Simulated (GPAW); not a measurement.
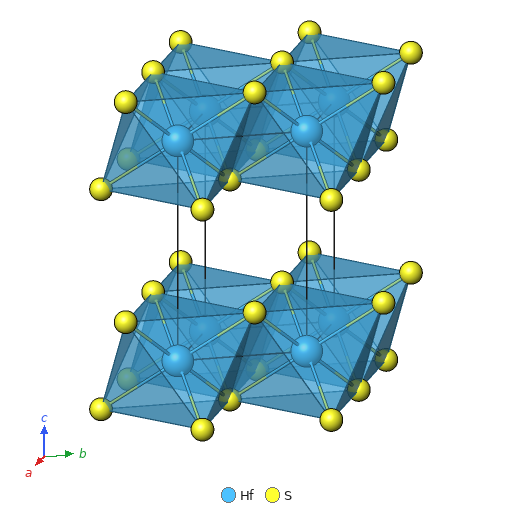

System: HfS₂, space group P-3m1 (No. 164). The picture shows the conventional cell.

Structure:
```yaml
crystal:
  lattice:
    - [3.63966, 0.00000, 0.00000]
    - [-1.81983, 3.15204, 0.00000]
    - [0.00000, 0.00000, 6.05556]
  atoms:
    - { symbol: Hf, position: [0.00000, 0.00000, 0.00000] }
    - { symbol: S, position: [0.33333, 0.66667, 0.23605] }
    - { symbol: S, position: [0.66667, 0.33333, 0.76395] }
```

Method: PAW DFT in plane waves, on a grid or in atomic orbitals, no spin polarisation; energies at scaled volumes of the given cell, shape and fractions fixed, counted from the fit's minimum, third-order Birch-Murnaghan fit (GPAW 26.7.0). Level: LDA.

- k mesh: 6×6×3
- occupations: Fermi–Dirac
- smearing width: 0.05 eV
- potentials: GPAW PAW data sets (gpaw data 1.2.1), newer versions
- wave cutoff: 600 eV
- program settings: basis pw

Predict the energy and pressure against volume. The volume takes the values 21.77, 22.23, 22.69, 23.16, 23.62, 24.08, 24.55 Å³/atom.

A third-order Birch–Murnaghan fit gives V0 = 22.26 Å³/atom, B0 = 104 GPa and B′ = 4.1. The energy is 3.62 meV/atom at volume 21.77 Å³/atom and 65.01 meV/atom at 24.55 Å³/atom; the lowest computed point is at volume 22.23 Å³/atom (0.01 meV/atom), in a single well. The pressure falls from 2.42 GPa at volume 21.77 Å³/atom to −8.37 GPa at 24.55 Å³/atom, and changes sign near 22.26 Å³/atom.

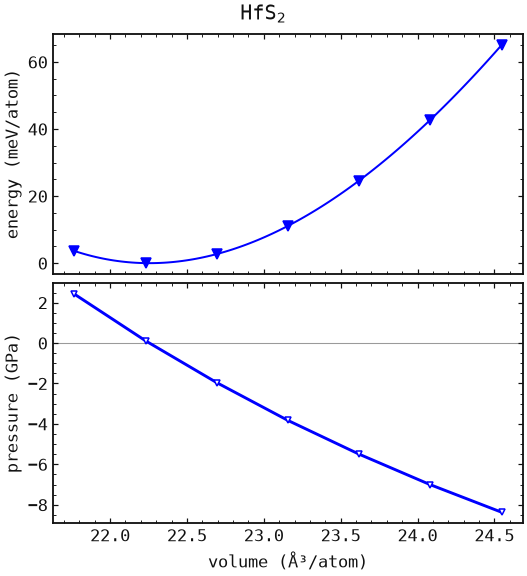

Keep in mind: shape and atomic fractions are frozen while scaling, which makes layered, chain and framework solids too stiff.

The LDA equation of state behind this (3 atoms in its input) took 74 s on one thread of Intel Xeon Platinum 8488C (Sapphire Rapids). The host was shared with other jobs.
